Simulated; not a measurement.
## Al: a changed input and its effect

System: Al (Fm-3m, 1 atom in the cell).
Method of run A: DFT, LDA, all-electron LAPW, no spin polarisation.

The structure derives from an entry of the Crystallography Open Database. Text and figures count atoms from 1; the logs count them from 0 in places.

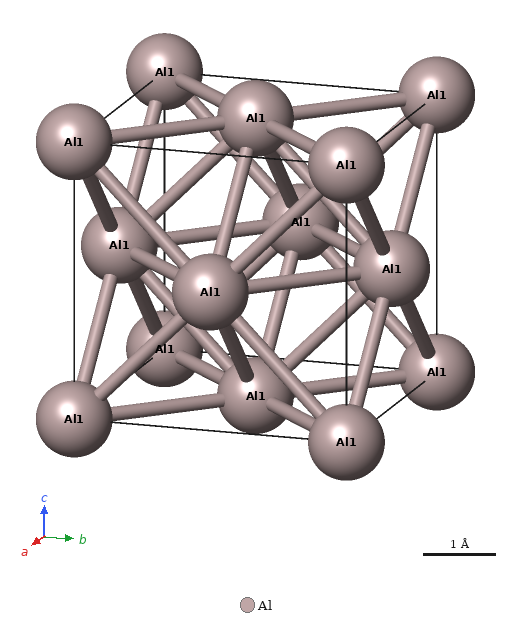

The input geometry (ball-and-stick view of the cell 4 times as large as that of the calculation, set on its symmetry axes, seen slightly off an axis; atoms are numbered from 1 in the order of the input). Near neighbours in the crystal (not all of them lie inside the picture): Al has 12 Al at 2.82 Å.

Input, run A:
```yaml
crystal:
  lattice:
    - [0.0, 1.9966255657, 1.9966255657]
    - [1.9966255657, 0.0, 1.9966255657]
    - [1.9966255657, 1.9966255657, 0.0]
  atoms:
    - { symbol: Al, position: [0.0, 0.0, 0.0] }
kpoints:
  mp_grid: { grid: [14, 14, 14], shift: [0.5, 0.5, 0.5] }
scf:
  occupations: { method: methfessel_paxton, width: 0.05 }
hamiltonian:
  xc: lda
  pseudopotentials: { kind: all_electron, lapw: { basis_error: 0.001 } }
output:
  forces: true
  stress: true
  eigenvalues: true
```

Launched with:
```bash
dft run input.yaml --threads 1 --pin off --max-ram 2048MiB --backend cpu --events-out ev --progress --plain --runs-dir out
```

Hardware: 1 thread of Arm Neoverse V1, 24 GiB of memory available, shared host.

Output, shortened to warnings, some set-up lines, iterations and results (run A):
```
Warning: crystal.symmetry: narrowed to the stabiliser of the k-point mesh — unitary ops 48 → 12; excluded 36 operations that carry a point of the 14×14×14 mesh (shift [0.5, 0.5, 0.5]) off the mesh (the run samples exactly the mesh kpoints.mp_grid names, as under crystal.symmetry.detect: false, and its converged state has the mesh's symmetry, not the crystal's; ε∞, the Born charges and the force …
Basis set: ecut = 137.05944126001324 eV, 59 PW (Γ), exchange–correlation at level 2
Symmetry: 12 space group operations
k-points: 280 of 2744
Initial density: superposition of atomic densities (chi_scale 0.1, normalization cell)
[...]
SCF iter   1: F=—  HF=-6582.994630 eV  |F-HF|=—  |Δ(HF+E_count)|=         —  Δρ=1.11e-2  dr2=1.08e-2  ethr=9.70e-5  ⟨swp⟩=3.3  Hψ=21569  notcnv=0
SCF iter   2: F=—  HF=-6582.970499 eV  |F-HF|=—  |Δ(HF+E_count)|=   2.41e-2  S|Δr|=    0.00e0  Δρ=5.26e-3  dr2=2.47e-3  ethr=9.70e-5  ⟨swp⟩=2.0  Hψ=7837  notcnv=0
SCF iter   3: F=—  HF=-6582.965382 eV  |F-HF|=—  |Δ(HF+E_count)|=   5.12e-3  S|Δr|=    0.00e0  Δρ=3.41e-4  dr2=1.35e-5  ethr=1.23e-7  ⟨swp⟩=2.0  Hψ=13293  notcnv=0
SCF iter   4: F=—  HF=-6582.965356 eV  |F-HF|=—  |Δ(HF+E_count)|=   2.59e-5  S|Δr|=    0.00e0  Δρ=7.59e-5  dr2=8.88e-7  ethr=1.23e-7  ⟨swp⟩=2.0  Hψ=7707  notcnv=0
SCF iter   5: F=-6582.965355 eV  HF=-6582.965355 eV  |F-HF|=7.80e-10  |Δ(HF+E_count)|=   1.98e-7  S|Δr|=    0.00e0  Δρ=2.27e-6  dr2=5.57e-10  ethr=8.08e-9  ⟨swp⟩=2.0  Hψ=7707 …
SCF 1 converged in 5 iterations: F = -6582.965355 eV  dr2 = 5.57e-10
SCF converged after 5 iterations
Stability not checked: this state was not tested for a lower state beside it, because cold or Methfessel-Paxton smearing, or corrected tetrahedra, fill the levels in a way that the test cannot read (fill_not_monotonic; see scf.lower_state_search)
Free energy (F): -6582.965355 eV
Harris-Foulkes:  -6582.965355 eV  (|F-HF|=7.80e-10)
Internal energy: -6582.965334 eV  (E = F + TS)
E sigma→0 (E₀):  -6582.965350 eV
Entropy (-TS):   -0.000021 eV (-0.021 meV/atom)
Fermi energy:    10.085992 eV
Step filling:    the computed levels leave a gap of 0.0122 eV = 0.2 smearing widths at the electron count; against every level under it full and every level over it empty, smearing changes F+E_penalty+E_count by -0.020 meV and its σ→0 estimate by -0.014 meV
--- Per-component energies (eV) ---
  E_band       = -496.397097
  E_kinetic    = 6589.459879
  E_xc         = -481.887049
  E_electrostatic = -12690.538164  (all electrons and nuclei)
  E_smearing   = -0.000021  (= −TS)
  E_closure    = 0.000000  (closes the sum)
  E_atoms      = -6578.785301  (free atoms, spherical and without spin; not in F)
  Σ components = -6582.965355   (vs F -6582.965355, Δ=0.00e0)
  Basis errors (estimates in eV, not in F): energy 2.8e-4 per atom: plane waves 2.7e-4 (1.4e-4 summed), levels above the bands 0.0e0, relativity 4.8e-10, radial functions 6.2e-6, core shells 6.3e-16; eigenvalues (radial functions only) 2.5e-5; not estimated: angular momenta, meshes, grids; target …
--- Forces (eV/Å), atoms counted from 1 ---
  atom   1  Al    -0.00000000     0.00000000    -0.00000000
  max |Σ_I F_I| component: 3.29e-32 eV/Å
--- Stress (GPa, compression-positive) ---
       -0.486493       0.097255       0.097255
        0.097255      -0.486493       0.097255
        0.097255       0.097255      -0.486493
  P = ⅓ Tr σ = -0.4865 GPa (-4.865 kbar)
```

For run B the input was changed thus:
```diff
-  mp_grid: { grid: [14, 14, 14], shift: [0.5, 0.5, 0.5] }
+  mp_grid: { grid: [14, 14, 14] }
-  occupations: { method: methfessel_paxton, width: 0.05 }
+  occupations: { method: fermi_dirac, width: 0.05 }
```

How does run B compare with run A?

The energy of run B (smearing taken to zero) is 5.4 meV per atom higher, the joint effect of these numerical settings. The pressure goes from −0.49 to −0.82 GPa. The number of SCF iterations is the same. The irreducible k-points go from 280 to 104. On the same kind of shared host run B took about 0.38 times as long.

Output, shortened to warnings, some set-up lines, iterations and results (run B):
```
Basis set: ecut = 137.05944126001324 eV, 59 PW (Γ), exchange–correlation at level 2
Symmetry: 48 space group operations
k-points: 104 of 2744
Initial density: superposition of atomic densities (chi_scale 0.1, normalization cell)
[...]
SCF iter   1: F=—  HF=-6582.991861 eV  |F-HF|=—  |Δ(HF+E_count)|=         —  Δρ=1.11e-2  dr2=1.07e-2  ethr=9.63e-5  ⟨swp⟩=3.2  Hψ=8003  notcnv=0
SCF iter   2: F=—  HF=-6582.967160 eV  |F-HF|=—  |Δ(HF+E_count)|=   2.47e-2  Δρ=5.25e-3  dr2=2.44e-3  ethr=9.63e-5  ⟨swp⟩=2.0  Hψ=2924  notcnv=0
SCF iter   3: F=—  HF=-6582.961934 eV  |F-HF|=—  |Δ(HF+E_count)|=   5.23e-3  Δρ=3.45e-4  dr2=1.38e-5  ethr=1.26e-7  ⟨swp⟩=2.0  Hψ=4942  notcnv=0
SCF iter   4: F=—  HF=-6582.961908 eV  |F-HF|=—  |Δ(HF+E_count)|=   2.62e-5  Δρ=7.83e-5  dr2=9.48e-7  ethr=1.26e-7  ⟨swp⟩=2.0  Hψ=2866  notcnv=0
SCF iter   5: F=-6582.961908 eV  HF=-6582.961908 eV  |F-HF|=1.00e-9  |Δ(HF+E_count)|=   2.06e-7  Δρ=2.17e-6  dr2=4.59e-10  ethr=8.61e-9  ⟨swp⟩=2.0  Hψ=2866  notcnv=0
SCF 1 converged in 5 iterations: F = -6582.961908 eV  dr2 = 4.59e-10
SCF converged after 5 iterations
Free energy (F): -6582.961908 eV
Harris-Foulkes:  -6582.961908 eV  (|F-HF|=1.00e-9)
Internal energy: -6582.957894 eV  (E = F + TS)
E sigma→0 (E₀):  -6582.959901 eV
Entropy (-TS):   -0.004014 eV (-4.014 meV/atom)
Fermi energy:    10.030566 eV
--- Per-component energies (eV) ---
  E_band       = -496.475589
  E_kinetic    = 6589.354026
  E_xc         = -481.879222
  E_electrostatic = -12690.432699  (all electrons and nuclei)
  E_smearing   = -0.004014  (= −TS)
  E_closure    = 0.000000  (closes the sum)
  E_atoms      = -6578.785301  (free atoms, spherical and without spin; not in F)
  Σ components = -6582.961908   (vs F -6582.961908, Δ=0.00e0)
  Basis errors (estimates in eV, not in F): energy 2.8e-4 per atom: plane waves 2.7e-4 (1.4e-4 summed), levels above the bands 1.1e-127, relativity 4.7e-10, radial functions 6.2e-6, core shells 1.4e-16; eigenvalues (radial functions only) 3.1e-5; not estimated: angular momenta, meshes, grids; …
--- Forces (eV/Å), atoms counted from 1 ---
  atom   1  Al     0.00000000     0.00000000    -0.00000000
  max |Σ_I F_I| component: 4.52e-32 eV/Å
--- Stress (GPa, compression-positive) ---
       -0.815286       0.000000       0.000000
        0.000000      -0.815286       0.000000
        0.000000       0.000000      -0.815286
  P = ⅓ Tr σ = -0.8153 GPa (-8.153 kbar)
```

The two runs side by side:

```csv
quantity,run A,run B
outcome,converged,converged
free energy per atom (eV),−6582.9654,−6582.9619
"energy per atom, smearing taken to zero (eV)",−6582.9654,−6582.9599
pressure (GPa),−0.49,−0.82
largest force (eV/Å),0.000,0.000
SCF iterations,5,5
irreducible k-points,280,104
plane waves at Γ,59,59
wall time (shared host),7 s,2.7 s
```

For run A: Warnings: the k-point mesh lowers the symmetry that the run can use.
